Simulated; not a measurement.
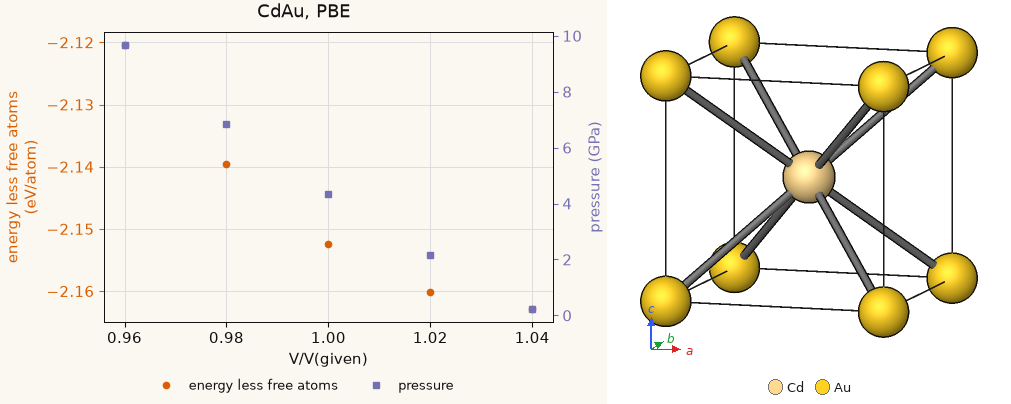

Plotted: energy less free atoms and pressure against V/V(given) for CdAu, space group Pm-3m (No. 221). The conventional cell is drawn beside the plot.

Cell as given: a = 3.340 Å, b = 3.340 Å, c = 3.340 Å, α = 90.00°, β = 90.00°, γ = 90.00°; 2 atoms.

Computed with an electronic-structure code: periodic Kohn-Sham DFT of a crystal at fixed atoms, scaled to the stated factor times the given cell; pressure positive in compression, energy less spherical unpolarised free atoms. Level: PBE, no spin-orbit coupling.

```
           setting              value
            method  all-electron LAPW
        relativity             scalar
            k mesh           10×10×10
       occupations        Fermi–Dirac
    smearing width            0.03 eV
basis error target     0.5 (meV/atom)
           nucleus           Gaussian
```

V(given) is 18.63 Å³/atom.

### Read off the course of the energy less free atoms.

It falls from −2.1205 eV/atom at V/V(given) 0.96 to −2.1628 eV/atom at 1.04.

### Read off the course of the pressure.

It falls from 9.655 GPa at V/V(given) 0.96 to 0.246 GPa at 1.04.

Limits of the calculation: no spin-orbit coupling on heavy atoms; the volumes run don't bracket the minimum of the energy, so any equilibrium value is extrapolated.

Run times: 5 timed runs behind this (inputs of 2 atoms) took 6.4 to 8.8 s of wall time each (median 6.5 s), on one thread (processor not recorded). The program was a development build.
